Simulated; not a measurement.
## Electronic structure of Mg₂FeH₆ in real space

```yaml
crystal:
  lattice:
    - [6.40413, 0.00000, 0.00000]
    - [0.00000, 6.40413, 0.00000]
    - [0.00000, 0.00000, 6.40413]
  atoms:
    - { symbol: Mg, position: [0.25000, 0.25000, 0.25000] }
    - { symbol: Mg, position: [0.75000, 0.75000, 0.25000] }
    - { symbol: Mg, position: [0.75000, 0.25000, 0.75000] }
    - { symbol: Mg, position: [0.25000, 0.75000, 0.75000] }
    - { symbol: Mg, position: [0.75000, 0.25000, 0.25000] }
    - { symbol: Mg, position: [0.25000, 0.75000, 0.25000] }
    - { symbol: Mg, position: [0.25000, 0.25000, 0.75000] }
    - { symbol: Mg, position: [0.75000, 0.75000, 0.75000] }
    - { symbol: Fe, position: [0.00000, 0.00000, 0.00000] }
    - { symbol: Fe, position: [0.50000, 0.50000, 0.00000] }
    - { symbol: Fe, position: [0.50000, 0.00000, 0.50000] }
    - { symbol: Fe, position: [0.00000, 0.50000, 0.50000] }
    - { symbol: H, position: [0.24347, 0.00000, 0.00000] }
    - { symbol: H, position: [0.74347, 0.50000, 0.00000] }
    - { symbol: H, position: [0.74347, 0.00000, 0.50000] }
    - { symbol: H, position: [0.24347, 0.50000, 0.50000] }
    - { symbol: H, position: [0.00000, 0.24347, 0.00000] }
    - { symbol: H, position: [0.50000, 0.74347, 0.00000] }
    - { symbol: H, position: [0.50000, 0.24347, 0.50000] }
    - { symbol: H, position: [0.00000, 0.74347, 0.50000] }
    - { symbol: H, position: [0.75653, 0.00000, 0.00000] }
    - { symbol: H, position: [0.25653, 0.50000, 0.00000] }
    - { symbol: H, position: [0.25653, 0.00000, 0.50000] }
    - { symbol: H, position: [0.75653, 0.50000, 0.50000] }
    - { symbol: H, position: [0.50000, 0.25653, 0.00000] }
    - { symbol: H, position: [0.00000, 0.75653, 0.00000] }
    - { symbol: H, position: [0.00000, 0.25653, 0.50000] }
    - { symbol: H, position: [0.50000, 0.75653, 0.50000] }
    - { symbol: H, position: [0.00000, 0.00000, 0.24347] }
    - { symbol: H, position: [0.50000, 0.50000, 0.24347] }
    - { symbol: H, position: [0.50000, 0.00000, 0.74347] }
    - { symbol: H, position: [0.00000, 0.50000, 0.74347] }
    - { symbol: H, position: [0.50000, 0.00000, 0.25653] }
    - { symbol: H, position: [0.00000, 0.50000, 0.25653] }
    - { symbol: H, position: [0.00000, 0.00000, 0.75653] }
    - { symbol: H, position: [0.50000, 0.50000, 0.75653] }
```

Space group Fm-3m; computed pressure about −3 GPa in this cell; the program warned that a starting moment wasn't kept; spin-polarised, but the moments vanished.

Method: DFT r2SCAN, scalar-relativistic, plane waves, PAW.

Core electrons are frozen (PAW), and the valence fields are smoothed inside the atomic spheres.

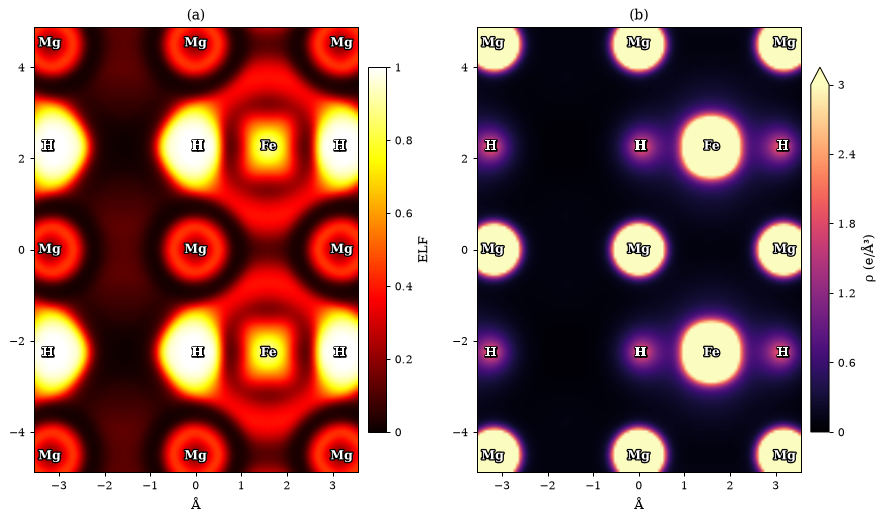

Figure 1. (a) ELF; (b) valence electron density on the (101) plane of the conventional cell.

> Interpret the plot.

The section cuts through Mg, Fe and H sites.
Fe–H (1.56 Å): the density is about 1.1 e/Å³ at the midpoint; the ELF climbs to about 1 towards the hydrogen.
Mg–H (2.26 Å): ρ is about 0.13 e/Å³ halfway; the ELF climbs to about 1 towards the hydrogen; a hydride-like H with a filled shell, bound largely ionically.
Between the atoms the lowest density in this plane is 0.02 e/Å³.
The features right at Fe lie inside the PAW spheres, where the map follows smoothed inner orbitals and isn't to be read closely.

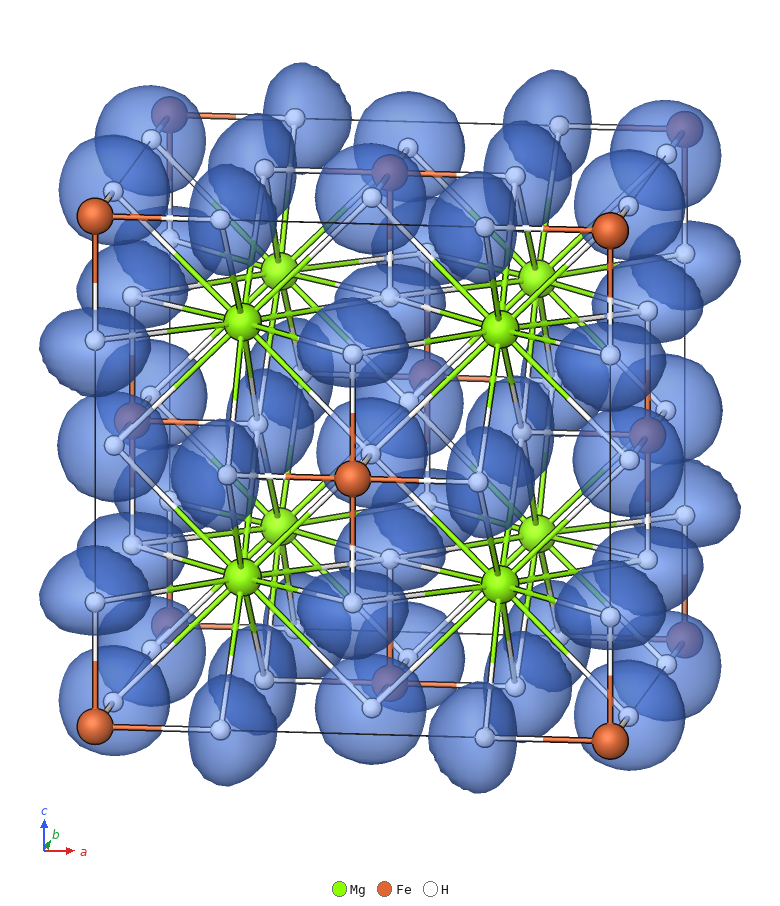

Figure 2. Isosurface of the electron localisation function at 0.85 (blue), seen at an oblique angle. Only the valence region is drawn (cores and ρ < 0.01 e/Å³ removed). Sticks mark near contacts.

> What do the ELF domains correspond to?

At this value the surface marks out 24 regions around hydrogen nuclei, counted in one cell of 36 atoms. Any copies at cell faces, edges or corners count once.

> Does the calculation give a band gap?

It is gapped, with a Kohn–Sham gap of 2.4 eV at the computed k-points (the band edges may lie off the mesh, which would make the gap smaller).

> What Bader charges does the calculation give?

Electrons move from Mg towards H. Bader charges: Mg +1.70, Fe +0.06 and H −0.58 e.

Cost: the r2SCAN single point behind this (9 atoms in its input) needed 84 s (wall time) on 2 threads of Arm Neoverse V2, with a peak memory of 0.68 GiB. Launch command: `dft run input.yaml --threads 2 --pin off --max-ram 5120MiB --backend cpu --events-out ev --progress --plain --runs-dir out`. The host was shared with other jobs. The program was a development build.
